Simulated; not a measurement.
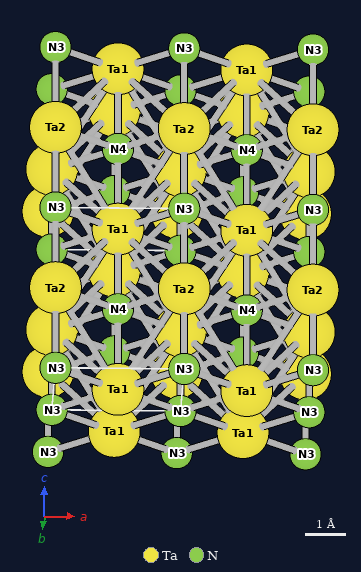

This is the input geometry for a relaxation of a crystal of TaN (set up in I4/mmm). A ball-and-stick model of the cell of the calculation, repeated 2 × 2 × 2 with one cell outlined, seen from a free direction.

Case: biaxial strain in the a-b plane of +4.5 %; c and atoms relaxed.

The calculation used DFT PBEsol, scalar-relativistic, plane waves, PAW.

Input file:
```yaml
crystal:
  lattice:
    - [2.286297717, 2.286297717, 0.0]
    - [-2.286297717, 2.286297717, 0.0]
    - [0.0, 0.0, 4.2575457964]
  atoms:
    - { symbol: Ta, position: [0.5, 0.5, 0.0] }
    - { symbol: Ta, position: [0.0, 0.0, 0.5] }
    - { symbol: "N", position: [0.0, 0.0, 0.0] }
    - { symbol: "N", position: [0.5, 0.5, 0.5] }
basis:
  ecutwfc: 420
kpoints:
  mp_grid: { grid: [16, 16, 12] }
hamiltonian:
  xc: pbesol
scf:
  occupations: { method: gaussian, width: 0.1 }
output:
  forces: true
  stress: true
  eigenvalues: true
relax:
  adjacent_minimum: "off"
  f_tol: 0.008
  max_steps: 40
  cell: { stress_tol: 0.015, fix: [a, b, gamma] }
```

Run as
```bash
dft run input.yaml --threads 1 --pin off --max-ram 2560MiB --backend cpu --events-out ev --progress --plain --runs-dir out
```

### What does the optimiser find from here?

The energy falls by 3.8 meV per atom in 3 accepted moves (5 points after the start). All forces vanish by symmetry, so only the cell relaxes. Pressure: −14.90 GPa at the start and −19.20 GPa at the end. At 2 points the geometry stayed and the basis and grid were re-selected for the new cell (energy shift of 0.5 meV per atom at most each time). No atom moves by more than 0.005 Å relative to the cell. The drawn cell changes as follows: a = b unchanged at 3.233 Å, c 4.258 → 4.306 Å (+1.1 %); the volume changes by +1.1 %. Near-neighbour distances that change, for instance: Ta1–N4 2.129 → 2.153 Å, Ta1–Ta2 3.124 → 3.141 Å. The space group stays I4/mmm (No. 139).

Step by step:

```json
{"step": "0", "E − E(0), meV/atom": "0.00", "pressure, GPa": "-14.90", "volume, Å³/atom": "11.127", "note": ""}
{"step": "1", "E − E(0), meV/atom": "-3.35", "pressure, GPa": "-19.32", "volume, Å³/atom": "11.257", "note": ""}
{"step": "2", "E − E(0), meV/atom": "-3.36", "pressure, GPa": "-19.22", "volume, Å³/atom": "11.254", "note": ""}
{"step": "3", "E − E(0), meV/atom": "-3.81", "pressure, GPa": "-19.16", "volume, Å³/atom": "11.254", "note": "same geometry, new basis"}
{"step": "4", "E − E(0), meV/atom": "-3.81", "pressure, GPa": "-19.20", "volume, Å³/atom": "11.255", "note": ""}
{"step": "5", "E − E(0), meV/atom": "-3.82", "pressure, GPa": "-19.20", "volume, Å³/atom": "11.255", "note": "same geometry, new basis"}
```

The end point in the same view:

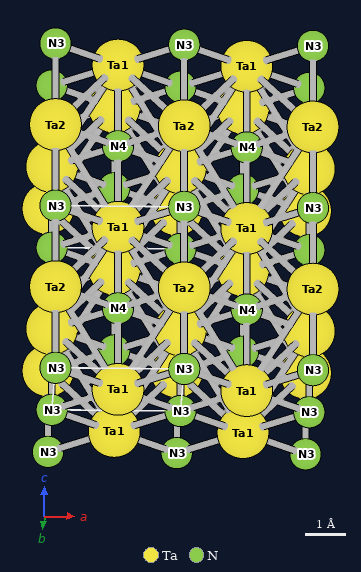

The PBEsol cell relaxation behind this (4 atoms in its input) needed 34 s (wall time) on one thread of AMD EPYC 9R45 (Zen 5), with a peak memory of 0.62 GiB. The host was shared, and the program was a development build.
